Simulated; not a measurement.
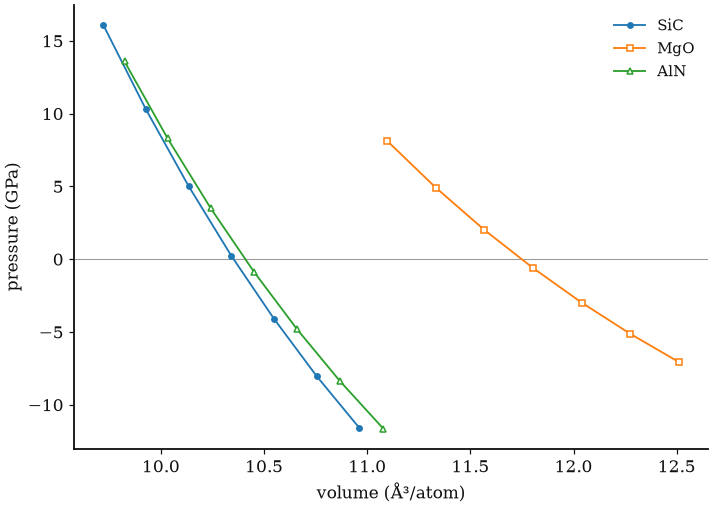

Plotted: pressure against volume, with one curve for each compound, for AlN, MgO and SiC (all in space group P6_3mc (No. 186)).

Computed with an electronic-structure code: all-electron LAPW DFT, no spin polarisation; energies at scaled volumes of the given cell, shape and fractions fixed, counted from the fit's minimum, third-order Birch-Murnaghan fit. Level: r2SCAN.

occupations Fermi–Dirac; smearing width 0.05 eV; potentials all electron LAPW, scalar relativistic.

Settings that differ: SiC: k mesh 10×10×5; MgO: k mesh 9×9×6; AlN: k mesh 10×10×6.

Order the curves by fitted equilibrium volume, smallest first.

Answer. SiC 10.352, AlN 10.407, MgO 11.746 Å³/atom.

Order the curves by fitted bulk modulus, smallest first.

Answer. MgO 127.3, AlN 210.5, SiC 226.5 GPa.

For SiC: how does the pressure vary with volume?

Answer. It falls from 16.10 GPa at volume 9.72 Å³/atom to −11.59 GPa at 10.96 Å³/atom, and changes sign near 10.35 Å³/atom.

Note: the atomic fractions, and in a volume scan the shape, are frozen while scaling, which makes layered, chain and framework solids too stiff.

Run times: 3 timed runs behind this (r2SCAN equation of state; inputs of 4 atoms) took 25 s to 2.9 min of wall time each, on 2 threads of AMD EPYC 7R43 (Zen 3) or AMD EPYC 9R45 (Zen 5). The hosts were shared, and the program was a development build.
